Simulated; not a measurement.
## Run report: Ge8Sb16Te31, geometry relaxation (part 2 of 4)

The same run, continued: Ge8Sb16Te31 (defect cell, 55 atoms in the cell); DFT PBE, scalar-relativistic, plane waves, PAW, spin-polarised; cutoff 420 eV, 2×1×1 k-mesh, Gaussian smearing of 0.05 eV, collinear spins. The structure derives from a Materials Project entry.

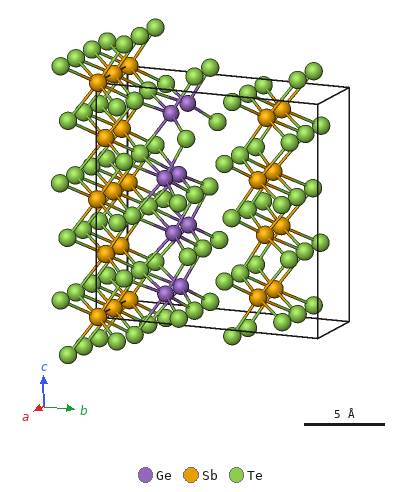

Fig. 1: The geometry at step 5 of the log (ball-and-stick view of the cell of the calculation, seen slightly off an axis; bonded neighbours outside the cell are drawn too).

### The program's output, continued
```
SCF iter   1: F=—  HF=-354494.446133 eV  |F-HF|=—  |Δ(HF+E_count)|=         —  Δρ=3.37e-3 (↑3.27e-3 ↓3.37e-3)  dr2=1.78e-1  dr2_m=1.65e-1  M=0.000 μB ∫|m|=0.060 μB  β_m=0.30  ethr=2.04e-5  ⟨swp⟩=2.0  Hψ=6932  notcnv=0  defer=308
preconditioner: auto → Resta (q_TF=auto, 2.409 Å⁻¹)  ε∞=4.5  [insulator: Δε(μ)=0.232 eV  Ē_g=8.149 eV  σ=0.050 eV  W_gap=1.00  n_scr=428 (ndim 8)  ℏωp=15.2 eV  f_vac=0.034  D(μ)=0.13/eV (n_scr^D=0)  ε∞_Penn≈4.5]
spin=Collinear: Resta preconditioning applied to the charge; magnetization (m = ρ↑ − ρ↓) channel mixes plain (no charge-response kernel on spin).
SCF iter   2: F=—  HF=-354494.496207 eV  |F-HF|=—  |Δ(HF+E_count)|=   5.01e-2  Δρ=2.38e-3 (↑2.31e-3 ↓2.38e-3)  dr2=4.14e-2  dr2_m=8.21e-2  M=-0.000 μB ∫|m|=0.046 μB  β_m=0.56  ethr=2.04e-5  ⟨swp⟩=2.0  Hψ=1998  notcnv=0  defer=308
SCF iter   3: F=—  HF=-354494.555409 eV  |F-HF|=—  |Δ(HF+E_count)|=   5.92e-2  Δρ=7.32e-4 (↑6.94e-4 ↓7.32e-4)  dr2=6.99e-2  dr2_m=6.51e-3  M=-0.000 μB ∫|m|=0.021 μB  β_m=0.57  ethr=4.89e-6  ⟨swp⟩=2.0  Hψ=2466  notcnv=0  defer=308
SCF iter   4: F=—  HF=-354494.555986 eV  |F-HF|=—  |Δ(HF+E_count)|=   5.76e-4  Δρ=1.07e-4 (↑1.07e-4 ↓1.07e-4)  dr2=1.18e-3  dr2_m=3.43e-5  M=-0.000 μB ∫|m|=0.009 μB  β_m=0.63  ethr=4.89e-6  ⟨swp⟩=2.0  Hψ=2126  notcnv=0  defer=308
SCF iter   5: F=—  HF=-354494.555885 eV  |F-HF|=—  |Δ(HF+E_count)|=   1.01e-4  Δρ=5.39e-5 (↑5.39e-5 ↓5.03e-5)  dr2=4.63e-4  dr2_m=7.58e-6  M=-0.000 μB ∫|m|=0.004 μB  β_m=0.76  ethr=1.39e-7  ⟨swp⟩=2.0  Hψ=2462  notcnv=0  defer=314
SCF iter   6: F=—  HF=-354494.555981 eV  |F-HF|=—  |Δ(HF+E_count)|=   9.58e-5  Δρ=2.49e-5 (↑2.49e-5 ↓2.37e-5)  dr2=3.30e-4  dr2_m=1.29e-6  M=-0.000 μB ∫|m|=0.002 μB  β_m=0.74  ethr=5.46e-8  ⟨swp⟩=2.0  Hψ=2141  notcnv=0  defer=314
SCF iter   7: F=—  HF=-354494.555995 eV  |F-HF|=—  |Δ(HF+E_count)|=   1.41e-5  Δρ=9.58e-6 (↑9.56e-6 ↓9.58e-6)  dr2=3.23e-5  dr2_m=7.95e-8  M=-0.000 μB ∫|m|=0.001 μB  β_m=0.73  ethr=3.89e-8  ⟨swp⟩=2.0  Hψ=2048  notcnv=0  defer=314
SCF iter   8: F=-354494.556004 eV  HF=-354494.556002 eV  |F-HF|=1.27e-6  |Δ(HF+E_count)|=   7.71e-6  Δρ=4.80e-6 (↑4.80e-6 ↓4.80e-6)  dr2=6.83e-6  dr2_m=1.64e-8  M=0.000 μB ∫|m|=0.001 μB  ethr=1.60e-9  ⟨swp⟩=3.5  Hψ=4382  notcnv=0
the starting moments were not kept: the SCF closed with an absolute magnetisation of 6.0e-4 μB, where they sum to 3 μB in size (6 sites). That is at most 0.1 of that sum. Measured as dr2_m measures the in/out step, that magnetisation stands 3.5e-9 eV from none, at or under the dr2_threshold of 1.4e-5 eV: it is no larger than a step whose dr2_m would equal this threshold.
SCF 2 converged in 8 iterations: F = -354494.556004 eV  dr2 = 6.83e-6
[... from here on the iterations of each SCF are left out, up to the last one ...]
relax step   2: F+E_penalty+E_count = -354494.55600362 eV  Δ(F+E_penalty+E_count) = -2.218e-1 eV  max|allowed force component| = 2.431e-1 eV/Å  Δτ_max = 0.1724 Å  (8 SCF iters, dr2 threshold 1.36e-5 eV, accepted)
preconditioner: auto → Resta (q_TF=auto, 2.409 Å⁻¹)  ε∞=4.4  [insulator: Δε(μ)=0.145 eV  Ē_g=8.169 eV  σ=0.050 eV  W_gap=0.96  n_scr=428 (ndim 8)  ℏωp=15.2 eV  f_vac=0.038  D(μ)=2.68/eV (n_scr^D=4)  ε∞_Penn≈4.4]
spin=Collinear: Resta preconditioning applied to the charge; magnetization (m = ρ↑ − ρ↓) channel mixes plain (no charge-response kernel on spin).
the starting moments were not kept: the SCF closed with an absolute magnetisation of 5.4e-4 μB, where they sum to 3 μB in size (6 sites). That is at most 0.1 of that sum. Measured as dr2_m measures the in/out step, that magnetisation stands 2.6e-9 eV from none, at or under the dr2_threshold of 3.7e-6 eV: it is no larger than a step whose dr2_m would equal this threshold.
SCF 3 converged in 8 iterations: F = -354494.647550 eV  dr2 = 3.19e-6
relax step   3: F+E_penalty+E_count = -354494.64755031 eV  Δ(F+E_penalty+E_count) = -9.155e-2 eV  max|allowed force component| = 1.376e-1 eV/Å  Δτ_max = 0.1542 Å  (8 SCF iters, dr2 threshold 3.69e-6 eV, accepted)
preconditioner: auto → Resta (q_TF=auto, 2.409 Å⁻¹)  ε∞=4.4  [insulator: Δε(μ)=0.055 eV  Ē_g=8.167 eV  σ=0.050 eV  W_gap=0.57  n_scr=428 (ndim 8)  ℏωp=15.2 eV  f_vac=0.039  D(μ)=17.21/eV (n_scr^D=68)  ε∞_Penn≈4.4]
spin=Collinear: Resta preconditioning applied to the charge; magnetization (m = ρ↑ − ρ↓) channel mixes plain (no charge-response kernel on spin).
the starting moments were not kept: the SCF closed with an absolute magnetisation of 7.4e-3 μB, where they sum to 3 μB in size (6 sites). That is at most 0.1 of that sum. Measured as dr2_m measures the in/out step, that magnetisation stands 4.9e-7 eV from none, at or under the dr2_threshold of 5.1e-6 eV: it is no larger than a step whose dr2_m would equal this threshold.
SCF 4 converged in 9 iterations: F = -354494.688677 eV  dr2 = 1.75e-6
relax step   4: F+E_penalty+E_count = -354494.68867662 eV  Δ(F+E_penalty+E_count) = -4.113e-2 eV  max|allowed force component| = 8.171e-2 eV/Å  Δτ_max = 0.1210 Å  (9 SCF iters, dr2 threshold 5.15e-6 eV, accepted)
preconditioner: auto → Kerker (q_TF=auto, 2.409 Å⁻¹)  [metal: Δε(μ)=0.011 eV  Ē_g=8.172 eV  σ=0.050 eV  W_gap=0.12  n_scr=428 (ndim 8)  ℏωp=15.2 eV  f_vac=0.040  D(μ)=23.77/eV (n_scr^D=116)]
spin=Collinear: Kerker preconditioning applied to the charge; magnetization (m = ρ↑ − ρ↓) channel mixes plain (no charge-response kernel on spin).
the starting moments were not kept: the SCF closed with an absolute magnetisation of 1.1e-2 μB, where they sum to 3 μB in size (6 sites). That is at most 0.1 of that sum.
SCF 5 converged in 15 iterations: F = -354494.702261 eV  dr2 = 9.40e-11
relax step   5: F+E_penalty+E_count = -354494.70226051 eV  Δ(F+E_penalty+E_count) = -1.358e-2 eV  max|allowed force component| = 9.303e-2 eV/Å  Δτ_max = 0.0477 Å  (15 SCF iters, accepted)
preconditioner: auto → Kerker (q_TF=auto, 2.409 Å⁻¹)  [metal: Δε(μ)=0.022 eV  Ē_g=8.177 eV  σ=0.050 eV  W_gap=0.24  n_scr=428 (ndim 8)  ℏωp=15.2 eV  f_vac=0.040  D(μ)=23.51/eV (n_scr^D=116)]
spin=Collinear: Kerker preconditioning applied to the charge; magnetization (m = ρ↑ − ρ↓) channel mixes plain (no charge-response kernel on spin).
the starting moments were not kept: the SCF closed with an absolute magnetisation of 1.1e-2 μB, where they sum to 3 μB in size (6 sites). That is at most 0.1 of that sum. Measured as dr2_m measures the in/out step, that magnetisation stands 1.0e-6 eV from none, at or under the dr2_threshold of 3.1e-6 eV: it is no larger than a step whose dr2_m would equal this threshold.
SCF 6 converged in 8 iterations: F = -354494.710460 eV  dr2 = 2.95e-6
relax step   6: F+E_penalty+E_count = -354494.71046010 eV  Δ(F+E_penalty+E_count) = -8.200e-3 eV  max|allowed force component| = 7.000e-2 eV/Å  Δτ_max = 0.0400 Å  (8 SCF iters, dr2 threshold 3.05e-6 eV, accepted)
preconditioner: auto → Resta (q_TF=auto, 2.409 Å⁻¹)  ε∞=4.4  [insulator: Δε(μ)=0.053 eV  Ē_g=8.180 eV  σ=0.050 eV  W_gap=0.55  n_scr=428 (ndim 8)  ℏωp=15.2 eV  f_vac=0.041  D(μ)=19.27/eV (n_scr^D=78)  ε∞_Penn≈4.4]
spin=Collinear: Resta preconditioning applied to the charge; magnetization (m = ρ↑ − ρ↓) channel mixes plain (no charge-response kernel on spin).
the starting moments were not kept: the SCF closed with an absolute magnetisation of 4.8e-3 μB, where they sum to 3 μB in size (6 sites). That is at most 0.1 of that sum. Measured as dr2_m measures the in/out step, that magnetisation stands 1.9e-7 eV from none, at or under the dr2_threshold of 2.8e-6 eV: it is no larger than a step whose dr2_m would equal this threshold.
SCF 7 converged in 8 iterations: F = -354494.717833 eV  dr2 = 6.91e-7
relax step   7: F+E_penalty+E_count = -354494.71783286 eV  Δ(F+E_penalty+E_count) = -7.373e-3 eV  max|allowed force component| = 6.305e-2 eV/Å  Δτ_max = 0.0333 Å  (8 SCF iters, dr2 threshold 2.77e-6 eV, accepted)
SCF iter   1: F=—  HF=-354494.719370 eV  |F-HF|=—  |Δ(HF+E_count)|=         —  Δρ=7.27e-4 (↑6.94e-4 ↓7.27e-4)  dr2=8.04e-3  dr2_m=7.18e-3  M=-0.003 μB ∫|m|=0.014 μB  β_m=0.30  ethr=1.25e-5  ⟨swp⟩=3.8  Hψ=3836  notcnv=0  defer=300
preconditioner: auto → Resta (q_TF=auto, 2.409 Å⁻¹)  ε∞=4.4  [insulator: Δε(μ)=0.078 eV  Ē_g=8.182 eV  σ=0.050 eV  W_gap=0.73  n_scr=428 (ndim 8)  ℏωp=15.2 eV  f_vac=0.041  D(μ)=14.46/eV (n_scr^D=54)  ε∞_Penn≈4.4]
spin=Collinear: Resta preconditioning applied to the charge; magnetization (m = ρ↑ − ρ↓) channel mixes plain (no charge-response kernel on spin).
SCF iter   2: F=—  HF=-354494.721380 eV  |F-HF|=—  |Δ(HF+E_count)|=   2.01e-3  Δρ=5.12e-4 (↑4.90e-4 ↓5.12e-4)  dr2=2.74e-3  dr2_m=3.57e-3  M=-0.003 μB ∫|m|=0.011 μB  β_m=0.60  ethr=9.48e-7  ⟨swp⟩=1.0  Hψ=2352  notcnv=0  defer=300
SCF iter   3: F=—  HF=-354494.723882 eV  |F-HF|=—  |Δ(HF+E_count)|=   2.50e-3  Δρ=8.21e-5 (↑7.94e-5 ↓8.21e-5)  dr2=9.69e-4  dr2_m=6.09e-5  M=-0.002 μB ∫|m|=0.004 μB  β_m=0.60  ethr=3.23e-7  ⟨swp⟩=2.0  Hψ=2768  notcnv=0  defer=300
SCF iter   4: F=—  HF=-354494.723885 eV  |F-HF|=—  |Δ(HF+E_count)|=   2.47e-6  Δρ=2.40e-5 (↑2.40e-5 ↓2.34e-5)  dr2=2.65e-4  dr2_m=7.78e-7  M=-0.002 μB ∫|m|=0.003 μB  β_m=0.56  ethr=1.14e-7  ⟨swp⟩=2.0  Hψ=2060  notcnv=0  defer=300
SCF iter   5: F=—  HF=-354494.723871 eV  |F-HF|=—  |Δ(HF+E_count)|=   1.39e-5  Δρ=1.36e-5 (↑1.36e-5 ↓1.31e-5)  dr2=1.98e-5  dr2_m=4.63e-7  M=-0.001 μB ∫|m|=0.002 μB  β_m=0.71  ethr=3.12e-8  ⟨swp⟩=2.0  Hψ=1976  notcnv=0  defer=300
SCF iter   6: F=—  HF=-354494.723613 eV  |F-HF|=—  |Δ(HF+E_count)|=   2.58e-4  Δρ=5.60e-6 (↑5.60e-6 ↓5.53e-6)  dr2=5.18e-6  dr2_m=7.93e-8  M=-0.001 μB ∫|m|=0.002 μB  β_m=0.79  ethr=2.34e-9  ⟨swp⟩=2.0  Hψ=2494  notcnv=0  defer=300
SCF iter   7: F=—  HF=-354494.723616 eV  |F-HF|=—  |Δ(HF+E_count)|=   2.49e-6  Δρ=1.77e-6 (↑1.77e-6 ↓1.71e-6)  dr2=1.26e-6  dr2_m=2.35e-9  M=-0.001 μB ∫|m|=0.001 μB  β_m=0.82  ethr=6.10e-10  ⟨swp⟩=2.5  Hψ=2496  notcnv=0  defer=300
SCF iter   8: F=—  HF=-354494.723616 eV  |F-HF|=—  |Δ(HF+E_count)|=   5.28e-7  Δρ=1.20e-6 (↑1.20e-6 ↓1.18e-6)  dr2=9.82e-7  dr2_m=1.10e-9  M=-0.000 μB ∫|m|=0.001 μB  β_m=0.80  ethr=1.48e-10  ⟨swp⟩=2.5  Hψ=2156  notcnv=0  defer=300
SCF iter   9: F=—  HF=-354494.723616 eV  |F-HF|=—  |Δ(HF+E_count)|=   1.59e-7  Δρ=6.76e-7 (↑6.50e-7 ↓6.76e-7)  dr2=1.49e-7  dr2_m=4.46e-10  M=-0.000 μB ∫|m|=0.000 μB  β_m=0.76  ethr=1.16e-10  ⟨swp⟩=2.0  Hψ=2101  notcnv=0  defer=300
SCF iter  10: F=-354494.723616 eV  HF=-354494.723616 eV  |F-HF|=1.20e-8  |Δ(HF+E_count)|=   7.62e-8  Δρ=3.59e-7 (↑3.51e-7 ↓3.59e-7)  dr2=3.07e-8  dr2_m=1.90e-10  M=-0.000 μB ∫|m|=0.000 μB  ethr=1.18e-11  ⟨swp⟩=3.5  Hψ=4349  notcnv=0
the starting moments were not kept: the SCF closed with an absolute magnetisation of 3.2e-4 μB, where they sum to 3 μB in size (6 sites). That is at most 0.1 of that sum. Measured as dr2_m measures the in/out step, that magnetisation stands 9.6e-10 eV from none, at or under the dr2_threshold of 1.0e-7 eV: it is no larger than a step whose dr2_m would equal this threshold.
SCF 8 converged in 10 iterations: F = -354494.723616 eV  dr2 = 3.07e-8
relax step   8: F+E_penalty+E_count = -354494.72361644 eV  Δ(F+E_penalty+E_count) = -5.784e-3 eV  max|allowed force component| = 2.943e-2 eV/Å  Δτ_max = 0.0406 Å  (10 SCF iters, accepted)
SCF converged after 10 iterations
Magnetization: -0.0002 μB (423.9999 up, 424.0001 down)
Absolute magnetization: 0.0003 μB (∫|ρ↑−ρ↓|, with the PAW one-centre terms)
Spin contamination: 0.0000 ħ² per cell (⟨S²⟩ above its minimum at these occupations)
Per-site moments (μB) at R_I (Å): [(-1.1588375797028209e-5, 1.1543737182901606), (-2.928753009113873e-6, 1.1579714726500288), (-4.721262428111924e-7, 1.166955421109048), (-2.452716271297138e-6, 1.1566463098093087), (-1.669323750644895e-5, 1.145227811357498), (-8.883500012975701e-7, 1.1847842248807203), (-1.0348188098277799e-6, 1.1648022442725028), (-7.657312467371705e-7, 1.1747684541959722), (-6.532318602124826e-7, 1.2380999410542535), (-2.1496177029059807e-6, 1.2213764217263636), (-1.7087459440465553e-6, 1.2387986803613813), (-7.082785422408439e-6, 1.2374414979390491), (-3.981881324493013e-7, 1.20325728390109), (-9.578580174164715e-7, 1.2273632925862503), (-2.82795593392829e-6, 1.2101562411069908), (-3.3674685685595854e-6, 1.239128834948423), (-1.0596356032686815e-6, 1.2439391588282833), (-3.5059439058211964e-6, 1.2343951463216147), (-3.1407818629755775e-6, 1.240511879264445), (-2.4953689204518536e-5, 1.2273911470959051), (-6.213670456501664e-7, 1.2431587859559423), (-8.982715523948458e-7, 1.2281299644559986), (-9.631135415053153e-6, 1.2385106553672396), (-1.5322349514235425e-5, 1.23459254269201), (7.866723471739505e-7, 1.1579714726500288), (6.408949948838367e-7, 1.1566463098093087), (1.552304968268976e-6, 1.1543737182901606), (2.291886536882471e-6, 1.1585457088802396), (1.0142002170019243e-6, 1.1609027396510172), (4.808032145779685e-7, 1.1688554589281233), (2.1348913661657295e-6, 1.145227811357498), (-8.250578105354809e-7, 1.2308837462168558), (-3.393227460350734e-7, 1.233072384912997), (-4.621096571453981e-6, 1.2213764217263636), (-1.7293097657212715e-6, 1.2387986803613813), (-2.3252261501315067e-7, 1.22649322020542), (-2.9731395906896604e-6, 1.20325728390109), (-2.350361119672341e-6, 1.2273632925862503), (-4.39313732892929e-6, 1.2101562411069908), (1.4742321785299752e-7, 1.3019669294949967), (1.732611726861922e-7, 1.2947596605587142), (-1.0755345707413357e-6, 1.293168531884322), (-5.308808422811977e-8, 1.2862507466388784), (9.518136271893547e-8, 1.2993024712254062), (1.3146300104466282e-7, 1.279691550997304), (-4.645621831993344e-7, 1.2935551451388418), (-1.1735688534846685e-6, 1.2385106553672396), (2.3469972767645866e-6, 1.1728894375340335), (1.7135653591022036e-7, 1.2281299644559986), (-1.38558314813303e-7, 1.1679301686315848), (1.6802195697142885e-6, 1.23459254269201), (1.600984370331712e-6, 1.2362616596217146), (8.962523820804212e-8, 1.2343951463216147), (1.9634811876063782e-7, 1.2407739580531452), (2.155766967905438e-6, 1.2273911470959051)]
Free energy (F): -354494.723616 eV
Harris-Foulkes:  -354494.723616 eV  (|F-HF|=1.20e-8)
Internal energy: -354494.703505 eV  (E = F + TS)
E sigma→0 (E₀):  -354494.713561 eV
Entropy (-TS):   -0.020111 eV (-0.366 meV/atom)
Fermi energy:    8.830546 eV
--- Per-component energies (eV) ---
  E_band       = -12534.783796
  E_kinetic    = 9752.240962
  E_local      = -91132.671236  (includes V_loc(G=0)·N_el)
  E_nonlocal   = -527.089167
  E_hartree    = 48357.917793
  E_xc         = -6659.643801
  E_vxc        = -5263.758059  (∫ρ·V_xc dr)
  E_paw        = -233834.219935  (= ΣΔE_a)
  E_vpaw       = -22079.333124  (= ΣTr[D̂ρ^β])
  E_aug_tail   = -0.003327  (compensation charges beyond the density's cutoff)
  E_ewald      = -80451.234795
  E_smearing   = -0.020111  (= −TS)
  E_closure    = 0.000000  (closes the sum)
  Σ components = -354494.723616   (vs F -354494.723616, Δ=0.00e0)
--- Forces (eV/Å), atoms counted from 1 ---
  atom   1  Ge     0.00127772    -0.00196453    -0.00805639
  atom   2  Ge    -0.00253803     0.00233363     0.01674648
  atom   3  Ge    -0.00689973    -0.00833236     0.02020153
  atom   4  Ge    -0.01043548     0.00419354     0.02611952
  atom   5  Ge     0.01277709     0.00098051    -0.01130410
  atom   6  Ge     0.00011545    -0.00486903     0.01007519
  atom   7  Ge    -0.00521176    -0.00076818     0.01526611
  atom   8  Ge    -0.00136456    -0.00012642     0.01258876
  atom   9  Sb    -0.00094429    -0.01891783    -0.01196883
  atom  10  Sb     0.01524786    -0.01240524    -0.01880019
  atom  11  Sb     0.00150759     0.02943270    -0.00016156
  atom  12  Sb     0.02564617    -0.00470078    -0.01769735
  atom  13  Sb     0.00346124     0.00245998    -0.00861670
  atom  14  Sb     0.00389101    -0.00736990    -0.00924693
  atom  15  Sb     0.01729848     0.00523662     0.00153930
  atom  16  Sb    -0.00491525     0.01104691    -0.00083733
  atom  17  Sb    -0.00093219    -0.00017783    -0.00552108
  atom  18  Sb    -0.00910254    -0.00554486     0.00916325
  atom  19  Sb    -0.00134740    -0.01497012    -0.00173270
  atom  20  Sb     0.02154464    -0.02127147    -0.01010416
  atom  21  Sb    -0.01007927     0.01701809     0.02861070
  atom  22  Sb    -0.00604726    -0.00638041     0.00985056
  atom  23  Sb     0.00045247    -0.02354351     0.01511337
  atom  24  Sb    -0.02091021    -0.01440418     0.01093837
  atom  25  Te    -0.00266451     0.00497295    -0.00482355
  atom  26  Te     0.00657645    -0.00222834    -0.02173811
  atom  27  Te    -0.00048637     0.00447220    -0.01369966
  atom  28  Te    -0.00641650     0.00064945    -0.00225377
  atom  29  Te     0.00763810     0.00120895    -0.00805969
  atom  30  Te     0.00148821    -0.00048777    -0.01544317
  atom  31  Te     0.00196356     0.00167815    -0.01389035
  atom  32  Te     0.00606433     0.00503485     0.00951301
  atom  33  Te    -0.00988823     0.01591434     0.00653685
  atom  34  Te    -0.01566974    -0.00152589     0.00685375
  atom  35  Te     0.00009945    -0.02269070     0.00589176
  atom  36  Te    -0.00582756     0.00151297     0.00838181
  atom  37  Te    -0.01375440     0.00070880     0.02222116
  atom  38  Te    -0.00356871    -0.00602682    -0.00177738
  atom  39  Te    -0.01324493     0.00229620     0.00989297
  atom  40  Te     0.00752155     0.01023189    -0.00527432
  atom  41  Te     0.00119847    -0.00540315     0.01056538
  atom  42  Te    -0.00454452    -0.00365169    -0.00103839
  atom  43  Te    -0.00148837    -0.00128396    -0.01254270
  atom  44  Te    -0.00436793     0.01409653    -0.00739741
  atom  45  Te    -0.00271583     0.00415370     0.00891671
  atom  46  Te    -0.01686972    -0.01084908    -0.01373261
  atom  47  Te    -0.01653294    -0.00252760     0.01297328
  atom  48  Te     0.01959809     0.00198015     0.02634952
  atom  49  Te     0.00338141     0.00371618    -0.01435429
  atom  50  Te     0.00815905     0.01474105    -0.02389131
  atom  51  Te     0.00243941     0.02384885    -0.00326045
  atom  52  Te     0.01142956    -0.00247174    -0.00304010
  atom  53  Te     0.00261889    -0.00256448    -0.02029673
  atom  54  Te     0.00713510     0.01293184    -0.00945867
  atom  55  Te     0.00823516     0.01059128    -0.00426685
  max |Σ_I F_I| component: 2.25e-5 eV/Å
```

A run of the calculation behind this (55 atoms in its input) took 3.8 min of wall time on 8 threads of Intel Xeon 6975P-C (Granite Rapids), with a peak memory of 12 GiB. Command: `dft run input.yaml --threads 8 --pin off --max-ram 16384MiB --backend cpu --events-out ev --progress --plain --runs-dir out`. The host was shared, so the time is rough. The program was a development build.
